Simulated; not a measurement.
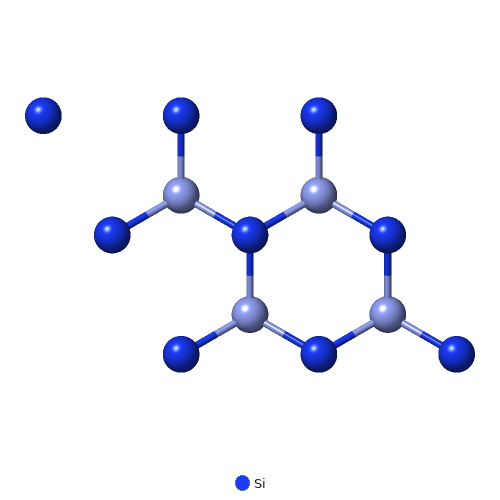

The system is CO on a Si(001) slab cut from the P6_3/mmc phase, its upper half relaxed before the scan (32 atoms of substrate and one adsorbate in a 2 × 2 cell); the picture shows it without the atoms that are moved over the map. CO (O end down) is moved over the surface cell at a fixed height above a rigid substrate; the origin of the map has the adsorbate above Si29; the height is held at 3.10 Å. Places are given modulo a cell vector. The map is drawn in real space over the plane of the surface. The grid has 6 × 6 points; 10 points were computed and 26 follow by symmetry. Places are given in fractions of the 1 × 1 surface cell. Energies: meV, counted from the lowest grid point. At a fixed height the lowest place need not be the adsorption site. Method: DFT PBE+D3(BJ), scalar-relativistic, plane waves, PAW. Settings: cutoff 420 eV, k-mesh 6×6×1, gaussian smearing 0.05 eV, no spin polarisation.

Range: position of O33 along the first surface vector from 0.000 to 0.833; position of O33 along the second surface vector from 0.000 to 0.833.

**What landscape does the calculation give?**

The lowest grid point is at a threefold hollow, (2/6, 4/6) of the cell vectors. There is a further well near a threefold hollow over a second-layer Si atom, (4/6, 2/6) of the cell vectors (5.6 meV above the lowest at that grid point). The highest grid point, the top site over a surface Si atom, (0/6, 0/6) of the cell vectors, lies 65.9 meV above the lowest. On the interpolated surface the easiest way out of the lowest well to the well at a threefold hollow over a second-layer Si atom, (4/6, 2/6) of the cell vectors passes a barrier of about 8.6 meV.

```tsv
second ↓, first →	0/6	1/6	2/6	3/6	4/6	5/6
5/6	50.1	27.0	6.5	6.5	27.0	50.1
4/6	21.3	6.5	0.0	6.5	21.3	29.6
3/6	8.1	6.5	6.5	8.1	10.6	10.6
2/6	21.3	27.0	21.3	10.6	5.6	10.6
1/6	50.1	50.1	29.6	10.6	10.6	29.6
0/6	65.9	50.1	21.3	8.1	21.3	50.1
```

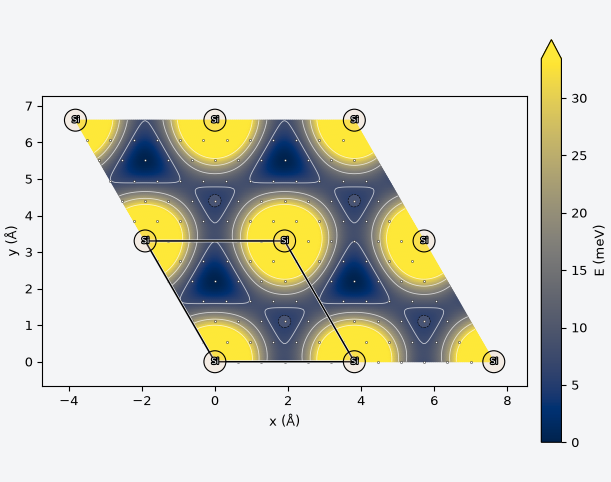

The picture shows a smooth colour map with a few white contour lines, dots at the grid points, labelled circles for the atoms of the top layer and small ones for the second layer, the outline of one cell of the 2 × 2 shown, one colour for all values above the top of the scale. Between grid points the surface is interpolated.

The whole map (10 points run) took 30 min on 2 threads of Arm Neoverse V2 (shared host).

PAW datasets: the set soft_1.
